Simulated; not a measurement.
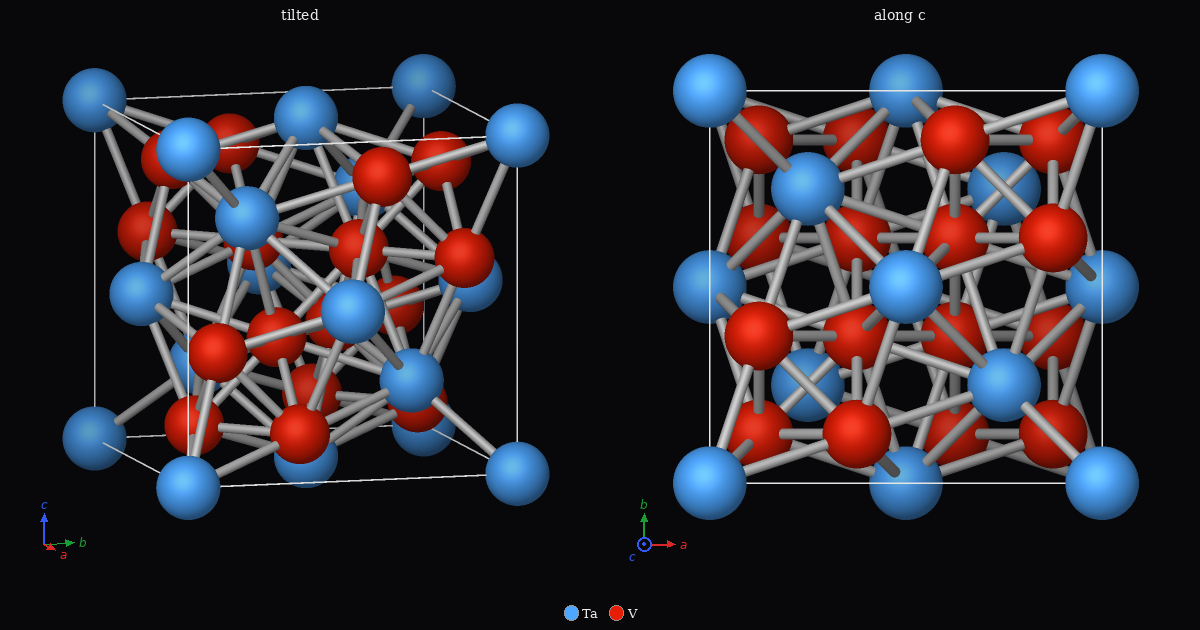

This ball-and-stick model is shown slightly off an axis and along the c axis. The conventional unit cell is drawn as a box. Cell: a = 7.05 Å, b = 7.05 Å, c = 7.05 Å, α = 90.00°, β = 90.00°, γ = 90.00°.

The structure comes from a structure as deposited in the Crystallography Open Database. Earlier steps of the study, as a rule a relaxation of our own, may have changed the cell and positions, so they can lie some per cent off the listed ones. An electronic-structure calculation with the program was run on it.

**State composition, symmetry and coordination.**

The stoichiometry is TaV₂. Space group: Fd-3m (No. 227). Lattice: face-centred cubic. Its structure type: cubic Laves phase (C15, MgCu₂ type). Content of the cell: 8 Ta, 16 V (Z = 8). Ta is linked to twelve V and four Ta (about 2.9 Å to V, 3.1 Å to Ta). About every V there are six Ta and six V (about 2.9 Å to Ta, 2.5 Å to V). The bonds build a three-dimensional framework.

Level of theory and settings: DFT PBEsol, scalar-relativistic, plane waves, PAW, wavefunction cutoff 420 eV, k-points about 0.15 Å⁻¹ apart, Gaussian smearing of 0.1 eV, no spin polarisation.

**Does it come out as a metal, or with a gap?**

No gap: in this calculation bands cross the Fermi level.

**Predict the Bader charges.**

Ta +0.14 e; V -0.07 e.

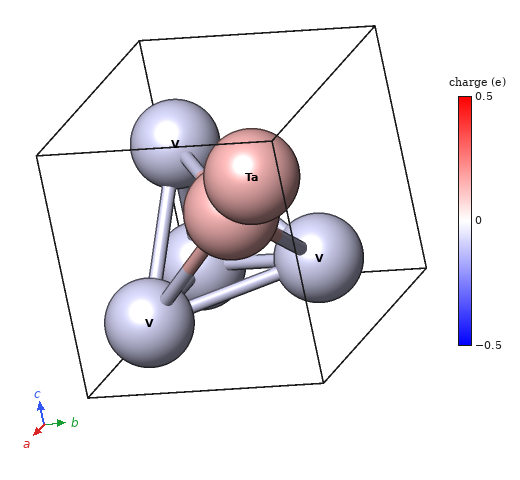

The atoms coloured by those charges. The run's cell of 6 atoms is drawn, so axes and origin can differ from the first picture.

**Does this geometry sit at a stationary point of the energy?**

Yes. All forces vanish to within 0.01 eV/Å. The pressure is 0.0 GPa, close to zero.

The PBEsol single point behind this (6 atoms in its input) needed 77 s of wall time on one thread of Arm Neoverse V2, with a peak memory of 0.56 GiB. Launch command: `dft run input.yaml --threads 1 --pin off --max-ram 2560MiB --backend cpu --events-out ev --progress --plain --runs-dir out`. The host was shared, so the time is rough. The program was a development build.
